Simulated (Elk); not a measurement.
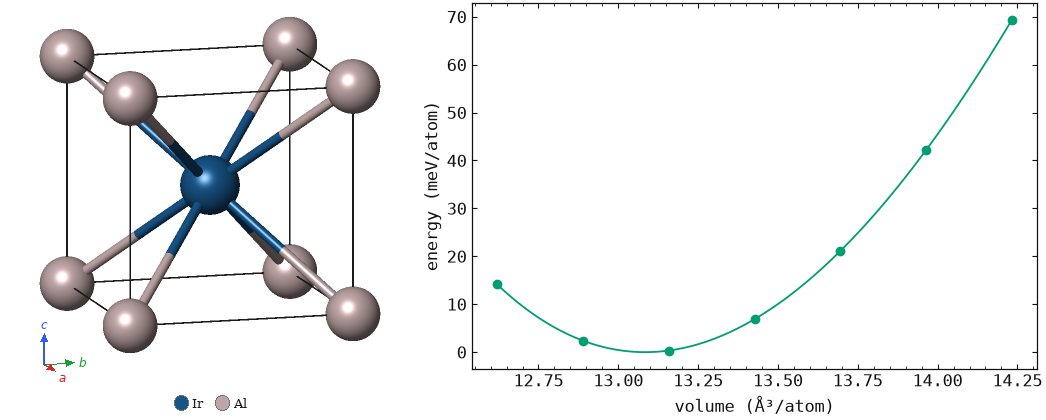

Plotted: energy against volume for AlIr, space group Pm-3m (No. 221). The conventional cell is drawn beside the plot.

Starting cell:
```yaml
crystal:
  lattice:
    - [2.99455, 0.00000, 0.00000]
    - [0.00000, 2.99455, 0.00000]
    - [0.00000, 0.00000, 2.99455]
  atoms:
    - { symbol: Ir, position: [0.50000, 0.50000, 0.50000] }
    - { symbol: Al, position: [0.00000, 0.00000, 0.00000] }
```

Method: all-electron LAPW DFT, no spin polarisation; energies at scaled volumes of the given cell, shape and fractions fixed, counted from the fit's minimum, third-order Birch-Murnaghan fit (Elk 11.2.3 (patched build)). Level: LDA.

- k mesh: 9×9×9
- occupations: Fermi–Dirac
- smearing width: 0.05 eV
- potentials: APW+lo converged
- program settings: rgkmax 10

This calculation gives: equilibrium volume 13.08 Å³/atom and bulk modulus 258 GPa.

Now Ir is replaced by Ru on all its sites, which gives AlRu in the same structure. How do these quantities change?

The equilibrium volume falls from 13.08 to 12.88 Å³/atom (−1.5 %) and the bulk modulus falls from 258 to 232 GPa (−10 %).

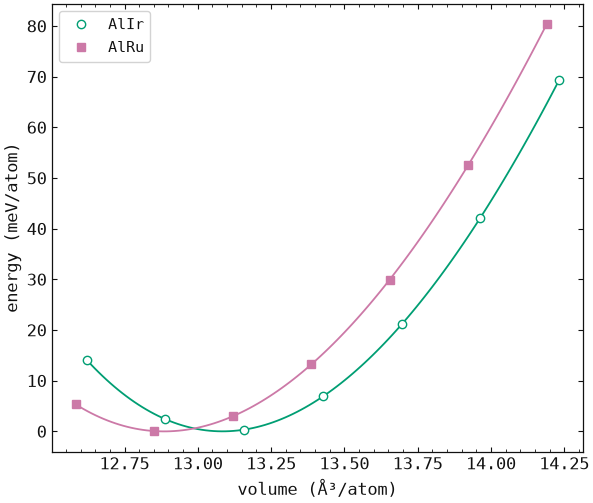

The two results together.

V0 and the bulk modulus come from third-order Birch–Murnaghan fits.

Of two timed runs behind this (LDA equation of state; inputs of 2 atoms), the shorter needed 3.5 min of wall time and the longer 4.2 min, on 2 threads of Arm Neoverse V1. Launch command: `OMP_NUM_THREADS=2 elk`. The hosts were shared with other jobs.
